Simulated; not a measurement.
# Band-structure calculation of Sn3O4 (part 2 of 2)

Sn3O4 (14 atoms in the cell); DFT LDA, scalar-relativistic, plane waves, PAW, no spin polarisation; cutoff 420 eV, 6×6×6 k-mesh, Gaussian smearing of 0.1 eV. The structure derives from a Materials Project entry.

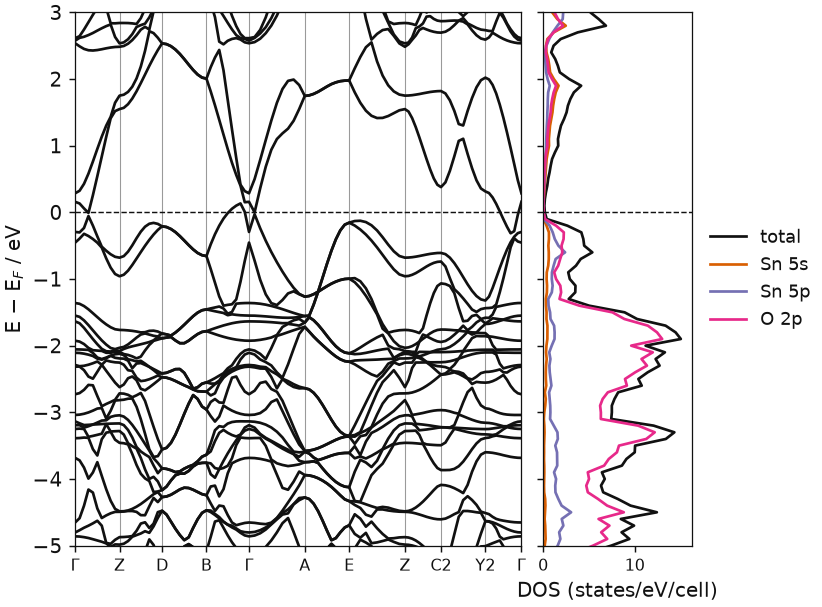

Figure 1. Band structure along Γ–Z–D–B–Γ–A–E–Z–C2–Y2–Γ and density of states (projected on Löwdin-orthogonalised atomic shells), with energies from the Fermi level. Bands cross the Fermi level: a metal at this level of theory.

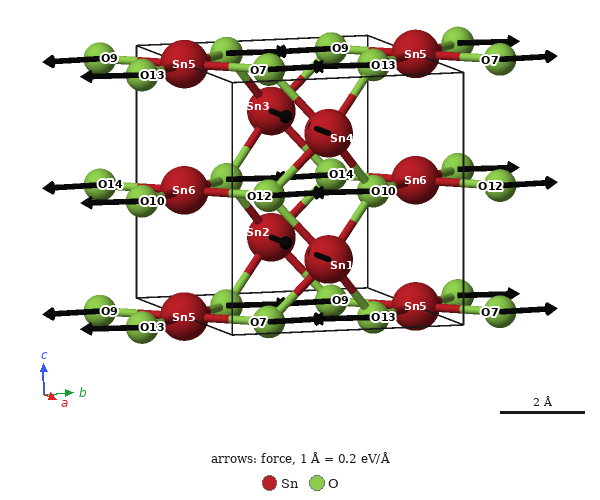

Figure 2. Forces on the atoms as black arrows (ball-and-stick view of the cell of the calculation, seen slightly off an axis; bonded neighbours outside the cell are drawn too; atoms are numbered from 1 in the order of the input). The largest act on all 8 O atoms (0.31 eV/Å); Sn1, Sn2, Sn3, Sn4 (0.27 eV/Å). The geometry is not a stationary point of this energy.

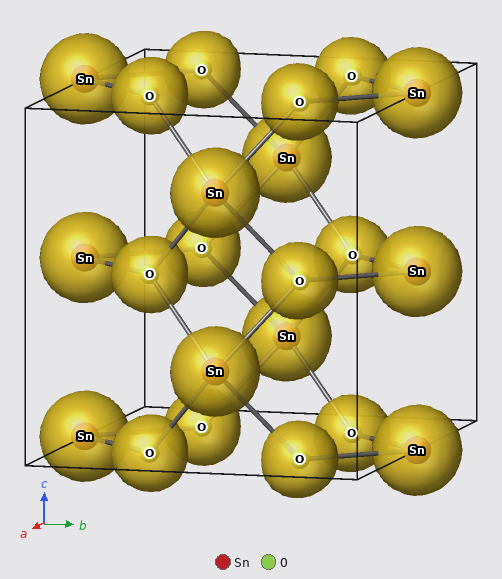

Figure 3. Isosurface of the valence electron density at 1.5 e/Å³ (yellow), seen slightly off an axis. Sticks mark near contacts. The outline is the calculation cell. At this value the density breaks into separate islands; it holds about 60 % of the electrons treated as valence (semicore included). It is pinched off along the Sn–O (2.10 Å), Sn–Sn (2.89 Å) and Sn–O (2.25 Å) contacts. On the grid the lowest density along these lines, outside the cores, is 0.64 e/Å³ (Sn–O, 2.10 Å), 0.35 e/Å³ (Sn–Sn, 2.89 Å) and 0.44 e/Å³ (Sn–O, 2.25 Å). The plotted fields are those of the smooth pseudo-waves, so they aren't physical inside the PAW spheres.

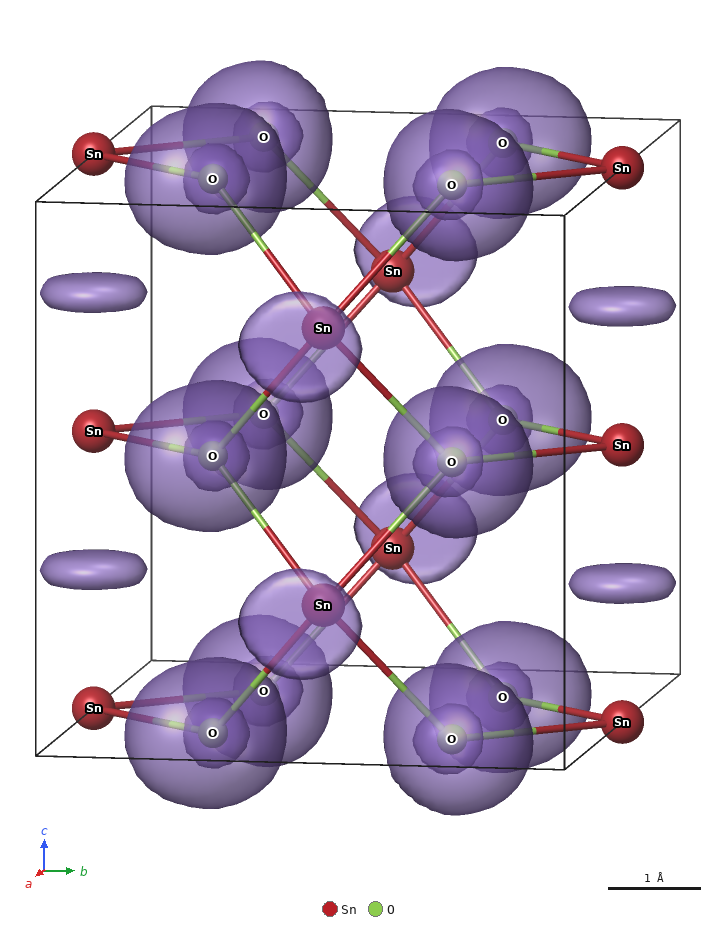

Figure 4. Isosurface of the electron localisation function at 0.7 (purple), seen slightly off an axis. Core shells and regions of very low density are left out. Sticks mark near contacts. The outline is the calculation cell. Along the contacts the grid gives the following. Sn–O (2.10 Å): the ELF is about 0.25 at the midpoint (a polar contact without a shared pair, in a metal).

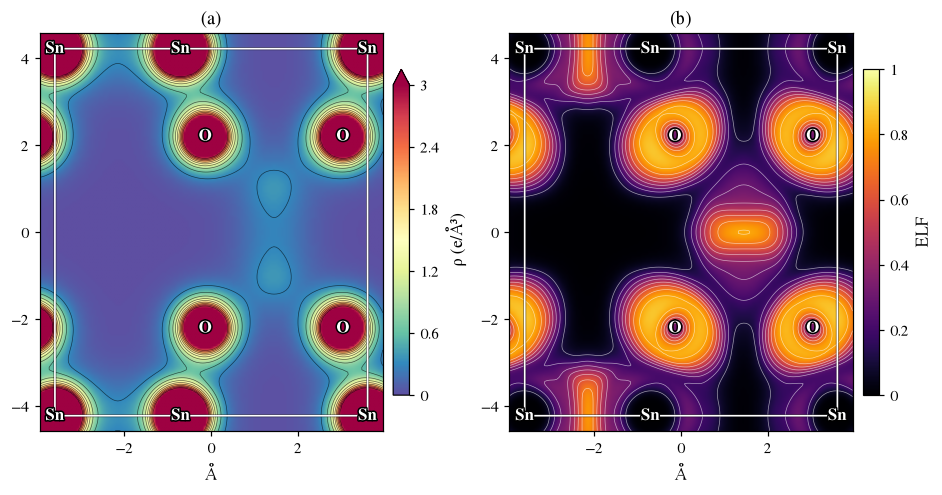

Figure 5. (a) valence pseudo-density; (b) electron localisation function on the (011̄) plane of the calculation cell. Atoms in the plane: Sn and O. Sn–O (2.10 Å): the density is about 0.64 e/Å³ at the midpoint; the ELF is about 0.25 at the midpoint; a polar contact without a shared pair, in a metal. Sn–Sn (2.89 Å): ρ at the midpoint is about 0.35 e/Å³; the ELF peaks at about 0.75 between the atoms (a covalent bond). The density dies away to nearly zero in the voids.

This output came from the following input.

Input:
```yaml
crystal:
  lattice:
    - [7.1964843136, 0.0, 0.0066358109]
    - [0.0, 5.8453674166, 0.0]
    - [-0.006895503, 0.0, 6.0986465819]
  atoms:
    - { symbol: Sn, position: [0.7989685332, 0.5000002816, 0.2500171667] }
    - { symbol: Sn, position: [0.2010314668, 0.5000002816, 0.2499828333] }
    - { symbol: Sn, position: [0.2010314668, 0.4999997184, 0.7499828333] }
    - { symbol: Sn, position: [0.7989685332, 0.4999997184, 0.7500171667] }
    - { symbol: Sn, position: [0.5, 0.0, 0.0] }
    - { symbol: Sn, position: [0.5, 0.0, 0.5] }
    - { symbol: O, position: [0.7200340225, 0.2739681733, 1.0000024878] }
    - { symbol: O, position: [0.2799659775, 0.2739681733, 0.4999975122] }
    - { symbol: O, position: [0.2799659775, 0.7260318267, -2.4878e-06] }
    - { symbol: O, position: [0.7200340225, 0.7260318267, 0.5000024878] }
    - { symbol: O, position: [0.279717676, 0.2737734246, -1.9187e-06] }
    - { symbol: O, position: [0.720282324, 0.2737734246, 0.5000019187] }
    - { symbol: O, position: [0.720282324, 0.7262265754, 1.0000019187] }
    - { symbol: O, position: [0.279717676, 0.7262265754, 0.4999980813] }
basis:
  ecutwfc: 420
kpoints:
  mp_grid: { grid: [6, 6, 6] }
  band_path:
    path:
      - [0.0, 0.0, 0.0]
      - [0.0, 0.5, 0.0]
      - [0.0, 0.5, 0.5]
      - [0.0, 0.0, 0.5]
      - [0.0, 0.0, 0.0]
      - [-0.5, 0.0, 0.5]
      - [-0.5, 0.5, 0.5]
      - [0.0, 0.5, 0.0]
      - [-0.5, 0.5, 0.0]
      - [-0.5, 0.0, 0.0]
      - [0.0, 0.0, 0.0]
    npoints: 10
hamiltonian:
  xc: lda
scf:
  occupations: { method: gaussian, width: 0.1 }
  n_extra_bands: 35
output:
  forces: true
  stress: true
  eigenvalues: true
  populations: true
  dos: { projected: true, de: 0.02, nscf_kmesh: { grid: [9, 9, 9] } }
  bader: false
  write_density: true
  write_potential: true
  elf: true
  volumetric_format: npy
```

Launched with:
```bash
dft run input.yaml --threads 4 --pin off --max-ram 10240MiB --backend cpu --events-out ev --progress --plain --runs-dir out
```

Key numbers:

| quantity | value |
| --- | --- |
| outcome | converged |
| space group (tolerance 0.01 Å) | Pmmm (47) |
| electrons treated | 132 |
| free energy | −39715.4134 eV |
| Fermi energy | 6.632 eV |
| gap on the k-point mesh | none (metallic) |
| pressure | −6.51 GPa |
| largest force (length of the vector) | 0.306 eV/Å |
| hardware | 4 threads of Arm Neoverse V1, 24 GiB of memory available, shared host |
| wall time | 3.1 min (CPU time 12 min) |
| peak memory | 3.1 GiB |

Notes:

The cell is under a tension of 6.5 GPa at this level, so it is not at its volume of zero pressure.
